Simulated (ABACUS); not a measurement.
**ZrC: band-structure run (part 1 of 2)**

The run: band-structure run of ZrC (2 atoms in the cell). Method and program: Kohn-Sham DFT of a periodic cell, PBE, spin-orbit coupling, PseudoDojo NC FR 0.4 PBE standard, no spin polarisation (ABACUS 3.10.1).

The structure derives from an entry of the Crystallography Open Database. It belongs to a series of runs on one base structure; here: bands on the converged density.

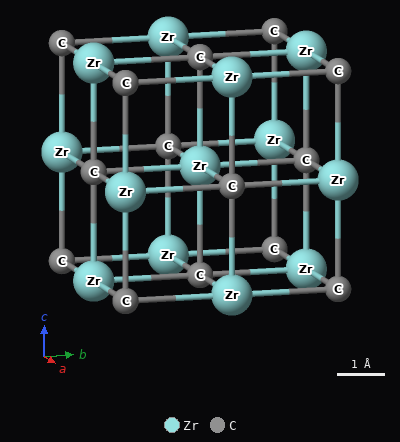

*The input geometry (ball-and-stick view of the cell 4 times as large as that of the calculation, set on its symmetry axes, seen slightly off an axis). An atom can appear more than once, as a periodic image.*

Near neighbours in the periodic cell (some may lie outside the picture): Zr has 6 C at 2.37 Å; C has 6 Zr at 2.37 Å.

## Summary

| quantity | value |
| --- | --- |
| outcome | converged |
| space group (tolerance 0.01 Å) | Fm-3m (225) |
| electrons treated | 16 |
| hardware | 4 threads of AMD EPYC (Zen 3), 32 GiB of memory available, shared host |

## Notes

Points of doubt noted for this run: home made orbitals.

## The input
```
INPUT_PARAMETERS
suffix              ZrC
calculation         nscf
basis_type          lcao
pseudo_dir          ./
orbital_dir         ./
symmetry            -1
dft_functional      pbe
ecutwfc             100.0
pseudo_rcut         7
nspin               4
nbands              36
ks_solver           genelpa
smearing_method     fd
smearing_sigma      0.00367493
scf_thr             1e-07
scf_nmax            100
mixing_type         broyden
mixing_beta         0.4
noncolin            0
lspinorb            1
init_chg            file
out_band            1
```

## File STRU
```
ATOMIC_SPECIES
Zr 91.2240 Zr.upf
C 12.0110 C.upf

NUMERICAL_ORBITAL
Zr_confined-atom_8au_3s2p2d1f.orb
C_confined-atom_6au_2s2p1d.orb

LATTICE_CONSTANT
1.8897261246

LATTICE_VECTORS
3.3446150800 0.0000000000 0.0000000000
1.6723075400 2.8965216252 0.0000000000
1.6723075400 0.9655072084 2.7308667773

ATOMIC_POSITIONS
Direct

Zr
0.0
1
0.5000000000 0.5000000000 0.5000000000 1 1 1

C
0.0
1
0.0000000000 0.0000000000 0.0000000000 1 1 1
```

## File KPT
```
K_POINTS
12
Line
0.00000000 0.00000000 0.00000000 10 // G
0.50000000 0.00000000 0.50000000 10 // X
0.50000000 0.25000000 0.75000000 10 // W
0.37500000 0.37500000 0.75000000 10 // K
0.00000000 0.00000000 0.00000000 10 // G
0.50000000 0.50000000 0.50000000 10 // L
0.62500000 0.25000000 0.62500000 10 // U
0.50000000 0.25000000 0.75000000 10 // W
0.50000000 0.50000000 0.50000000 10 // L
0.37500000 0.37500000 0.75000000 1 // K
0.62500000 0.25000000 0.62500000 10 // U
0.50000000 0.00000000 0.50000000 1 // X
```

Launched with:
```bash
OMP_NUM_THREADS=1 mpirun -np 4 abacus > log
```

## The program's output
```
ABACUS v3.10.1

               Atomic-orbital Based Ab-initio Computation at UStc

 ------------------------------------------------------------------------------------

 READING GENERAL INFORMATION
                           global_out_dir = OUT.ZrC/
                           global_in_card = INPUT
                               pseudo_dir = ./
                              orbital_dir = ./
                                    DSIZE = 4
                                    GSIZE = 1

 READING UNITCELL INFORMATION
                                    ntype = 2
                  lattice constant (Bohr) = 1.88973
              lattice constant (Angstrom) = 1

 READING ATOM TYPE 1
                               atom label = Zr
                      L=0, number of zeta = 3
                      L=1, number of zeta = 2
                      L=2, number of zeta = 2
                      L=3, number of zeta = 1
             number of atom for this type = 1
               magnetization of element 1 = [ 0, 0, 0 ]

 READING ATOM TYPE 2
                               atom label = C
                      L=0, number of zeta = 2
                      L=1, number of zeta = 2
                      L=2, number of zeta = 1
             number of atom for this type = 1
               magnetization of element 2 = [ 0, 0, 0 ]

                        TOTAL ATOM NUMBER = 2
DIRECT COORDINATES
    atom                   x                   y                   z     mag                  vx                  vy                  vz
taud_Zr1            0.5000000000        0.5000000000        0.5000000000  0.0000        0.0000000000        0.0000000000        0.0000000000
taud_C1            0.0000000000        0.0000000000        0.0000000000  0.0000        0.0000000000        0.0000000000        0.0000000000

                          Volume (Bohr^3) = 178.534
                             Volume (A^3) = 26.4559

 Lattice vectors: (Cartesian coordinate: in unit of a_0)
             +3.34462                  +0                  +0
             +1.67231            +2.89652                  +0
             +1.67231           +0.965507            +2.73087
 Reciprocal vectors: (Cartesian coordinate: in unit of 2 pi/a_0)
            +0.298988           -0.172621           -0.122061
                   -0           +0.345242           -0.122061
                   +0                  -0           +0.366184
 The esolver type has been set to : ksdft_lcao

                PAO radial cut off (Bohr) = 7

 Read in pseudopotential file is Zr.upf
                     pseudopotential type = NC
          exchange-correlation functional = PBE
                 nonlocal core correction = 1
                        valence electrons = 12
                                     lmax = 2
                           number of zeta = 6
                     number of projectors = 10
                           L of projector = 0
                           L of projector = 0
                           L of projector = 1
                           L of projector = 1
                           L of projector = 1
                           L of projector = 1
                           L of projector = 2
                           L of projector = 2
                           L of projector = 2
                           L of projector = 2
                PAO radial cut off (Bohr) = 7

 Read in pseudopotential file is C.upf
                     pseudopotential type = NC
          exchange-correlation functional = PBE
                 nonlocal core correction = 1
                        valence electrons = 4
                                     lmax = 1
                           number of zeta = 3
                     number of projectors = 6
                           L of projector = 0
                           L of projector = 0
                           L of projector = 1
                           L of projector = 1
                           L of projector = 1
                           L of projector = 1
     initial pseudo atomic orbital number = 28

 SETUP THE ELECTRONS NUMBER
            electron number of element Zr = 12
      total electron number of element Zr = 12
             electron number of element C = 4
       total electron number of element C = 4
            AUTOSET number of electrons:  = 16
                           occupied bands = 16
                                   NLOCAL = 78
                                   NBANDS = 36
                                   NBANDS = 36
                                   NLOCAL = 78

%%%%%%%%%%%%%%%%%%%%%%%%%%%%%%%%%%%%%%%%%%%%%%%%%%%%%%%%%%%%%%%%%%%%%%%%%%%%%%%%%%%%%%%%%%%%%%%%%%%%%%%%%%
 Warning: the number of valence electrons in pseudopotential > 4 for Zr: [Kr] 4d2 5s2
 Pseudopotentials with additional electrons can yield (more) accurate outcomes, but may be less efficient.
 If you're confident that your chosen pseudopotential is appropriate, you can safely ignore this warning.
%%%%%%%%%%%%%%%%%%%%%%%%%%%%%%%%%%%%%%%%%%%%%%%%%%%%%%%%%%%%%%%%%%%%%%%%%%%%%%%%%%%%%%%%%%%%%%%%%%%%%%%%%%

 SETUP THE PLANE WAVE BASIS
 energy cutoff for charge/potential (unit:Ry) = 400
            fft grid for charge/potential = [ 45, 45, 45 ]
                        fft grid division = [ 3, 3, 3 ]
        big fft grid for charge/potential = [ 15, 15, 15 ]
                                     nbxx = 900
                                     nrxx = 24300

 SETUP PLANE WAVES FOR CHARGE/POTENTIAL
                    number of plane waves = 24045
                         number of sticks = 1099

 PARALLEL PW FOR CHARGE/POTENTIAL
     PROC   COLUMNS(POT)             PW
        1            274           6011
        2            275           6011
        3            275           6012
        4            275           6011
 --------------- sum -------------------
        4           1099          24045
                            number of |g| = 271
                                  max |g| = 36.1151
                                  min |g| = 0.134091

----------- Double Check Mixing Parameters Begin ------------
mixing_type: broyden
mixing_beta: 0.4
mixing_gg0: 1
mixing_gg0_min: 0.1
mixing_beta_mag: 1.6
mixing_gg0_mag: 0
mixing_ndim: 8
----------- Double Check Mixing Parameters End ------------

 SETUP K-POINTS
                                    nspin = 4
                                   nkstot = 102
K-POINTS DIRECT COORDINATES
 KPOINTS    DIRECT_X    DIRECT_Y    DIRECT_Z  WEIGHT
       1  0.00000000  0.00000000  0.00000000  1.0000
       2  0.05000000  0.00000000  0.05000000  1.0000
       3  0.10000000  0.00000000  0.10000000  1.0000
       4  0.15000000  0.00000000  0.15000000  1.0000
       5  0.20000000  0.00000000  0.20000000  1.0000
       6  0.25000000  0.00000000  0.25000000  1.0000
       7  0.30000000  0.00000000  0.30000000  1.0000
       8  0.35000000  0.00000000  0.35000000  1.0000
       9  0.40000000  0.00000000  0.40000000  1.0000
      10  0.45000000  0.00000000  0.45000000  1.0000
      11  0.50000000  0.00000000  0.50000000  1.0000
      12  0.50000000  0.02500000  0.52500000  1.0000
      13  0.50000000  0.05000000  0.55000000  1.0000
      14  0.50000000  0.07500000  0.57500000  1.0000
      15  0.50000000  0.10000000  0.60000000  1.0000
      16  0.50000000  0.12500000  0.62500000  1.0000
      17  0.50000000  0.15000000  0.65000000  1.0000
      18  0.50000000  0.17500000  0.67500000  1.0000
      19  0.50000000  0.20000000  0.70000000  1.0000
      20  0.50000000  0.22500000  0.72500000  1.0000
      21  0.50000000  0.25000000  0.75000000  1.0000
      22  0.48750000  0.26250000  0.75000000  1.0000
      23  0.47500000  0.27500000  0.75000000  1.0000
      24  0.46250000  0.28750000  0.75000000  1.0000
      25  0.45000000  0.30000000  0.75000000  1.0000
      26  0.43750000  0.31250000  0.75000000  1.0000
      27  0.42500000  0.32500000  0.75000000  1.0000
      28  0.41250000  0.33750000  0.75000000  1.0000
      29  0.40000000  0.35000000  0.75000000  1.0000
      30  0.38750000  0.36250000  0.75000000  1.0000
[... 72 further k points ...]

           k-point number in this process = 102
       minimum distributed K point number = 102

[... K-POINTS CARTESIAN COORDINATES: 102 rows ...]

[... K-POINTS DIRECT COORDINATES: 102 rows ...]

 SETUP PLANE WAVES FOR WAVE FUNCTIONS
     energy cutoff for wavefunc (unit:Ry) = 100
              fft grid for wave functions = [ 45, 45, 45 ]
                    number of plane waves = 3767
                         number of sticks = 313

 PARALLEL PW FOR WAVE FUNCTIONS
     PROC   COLUMNS(POT)             PW
        1             78            941
        2             78            941
        3             78            942
        4             79            943
 --------------- sum -------------------
        4            313           3767

 SET NONLOCAL PSEUDOPOTENTIAL PROJECTORS
 SET NONLOCAL PSEUDOPOTENTIAL PROJECTORS
 max number of nonlocal projetors among all species is 10

 -------------------------------------------
 NONSELF-CONSISTENT
 -------------------------------------------

 SETUP SEARCHING RADIUS FOR PROGRAM TO SEARCH ADJACENT ATOMS
                  longest orb rcut (Bohr) = 8
   longest nonlocal projector rcut (Bohr) = 1.58
                     search radius (Bohr) = 19.2
              searching radius is (Bohr)) = 19.2
         searching radius unit is (Bohr)) = 1.89
                         PeriodicBoundary = 1
                        Radius(unit:lat0) = 10.1
                                   glayer = [ 5, 5, 5 ]
                             glayer_minus = [ 4, 4, 4 ]

Find the coordinate range of the input atom(unit:lat0).
                                  min_tau = [ -26.8, -15.4, -10.9 ]
                                  max_tau = [ 30.1, 17.4, 12.3 ]
                                BoxNumber = [ 9, 9, 9 ]

 SETUP EXTENDED REAL SPACE GRID FOR GRID INTEGRATION
                          real space grid = [ 45, 45, 45 ]
                 big cell numbers in grid = [ 15, 15, 15 ]
             meshcell numbers in big cell = [ 3, 3, 3 ]
                        extended fft grid = [ 24, 24, 24 ]
                dimension of extened grid = [ 64, 64, 64 ]
                            UnitCellTotal = 125
              Atom number in sub-FFT-grid = 2
    Local orbitals number in sub-FFT-grid = 78
                                ParaV.nnr = 123152
                                 init_chg = file
 try to read charge from file
 Read in the charge density: OUT.ZrC//ZrC-CHARGE-DENSITY.restart

 LCAO ALGORITHM --------------- ION=   1  ELEC=   1--------------------------------
[... levels at 102 k points of this process ...]
```
